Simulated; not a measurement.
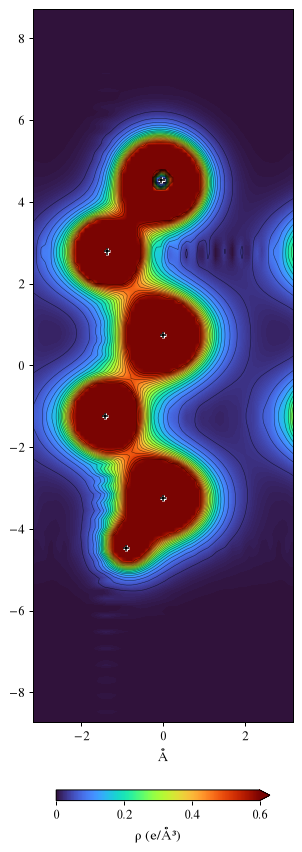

The valence electron density on a plane through atoms (crosses mark nuclei in the plane).

Computed with DFT PBE+D3(BJ), scalar-relativistic, plane waves, PAW.

Candidates:
A. ZnSi16H10C2F4 (slab), a = 7.67 Å, b = 7.67 Å, c = 29.69 Å, α = 90.00°, β = 90.00°, γ = 120.00°. 
B. Ga4As4H3Cl (slab), a = 8.03 Å, b = 5.68 Å, c = 25.06 Å, α = 90.00°, β = 90.00°, γ = 90.00°. Relaxed with some atoms held in place (force components of up to 0.5 eV/Å remain on those).
C. Si, a = 5.42 Å, b = 5.42 Å, c = 5.42 Å, α = 90.00°, β = 90.00°, γ = 90.00°. Space group Fd-3m.

**Which candidate gave the map?**

Candidate B: Ga4As4H3Cl on the (100) plane of the calculation cell, a cut from vacuum to vacuum, which holds As, Ga, H and Cl. As–H (1.52 Å): ρ is about 1.4 e/Å³ halfway. Ga–Cl (2.19 Å): the density is about 0.68 e/Å³ at the midpoint.

Timing: 3 timed runs behind this (inputs of 2 to 33 atoms) took 5 s to 8.3 min of wall time each, on 2 to 4 threads of various AMD EPYC and Intel Xeon processors. The hosts were shared, and the program was a development build.
